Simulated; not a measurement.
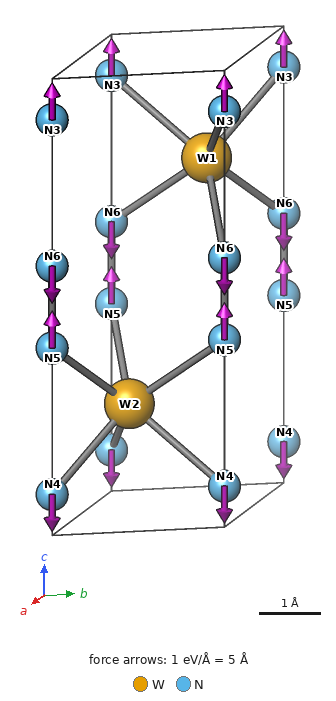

A changed version of a crystal of WN₂ (built on the database structure type) at its r2SCAN-relaxed geometry, with the computed forces as purple arrows. Style: ball-and-stick. Shown: the cell of the calculation, slightly off an axis.

All numbers below come from DFT, PBE, plane waves, PAW. (plane-wave cutoff 420 eV; k-point mesh 12 × 12 × 4; occupations fermi dirac; smearing width 0.02 eV; no spin polarisation)

Question: Where do the forces point?

Answer: The cell is strained by +0.6 % along c and −1.4 % across it (volume −2.1 %). The atoms and the free axis were relaxed with r2SCAN under that strain, and this is a single point on that geometry. The energy rises by 13.6 meV per atom. The pressure goes from 5.8 to 12.7 GPa. The principal stresses (compression positive) are 7.3 GPa along c and 15.5 GPa across it. The largest forces, 0.13 eV/Å, act on N3, N4, N5 and N6; on N3 it points along +c. The band gap: 1.27 eV before, 1.21 eV after. Among the bonded contacts that change: W–W 2.916 → 2.877 Å, N–W 2.088 → 2.078 Å. The space group stays P6_3/mmc (No. 194).

Of two timed runs behind this (PBE single point; inputs of 6 atoms), the shorter took 2.2 s of wall time and the longer 2.9 s, on 4 threads of Arm Neoverse V1. Launch command: `dft run input.yaml --threads 4 --pin off --max-ram 4608MiB --backend cpu --events-out ev --progress --plain --runs-dir out`. The hosts were shared with other jobs. The program was a development build.
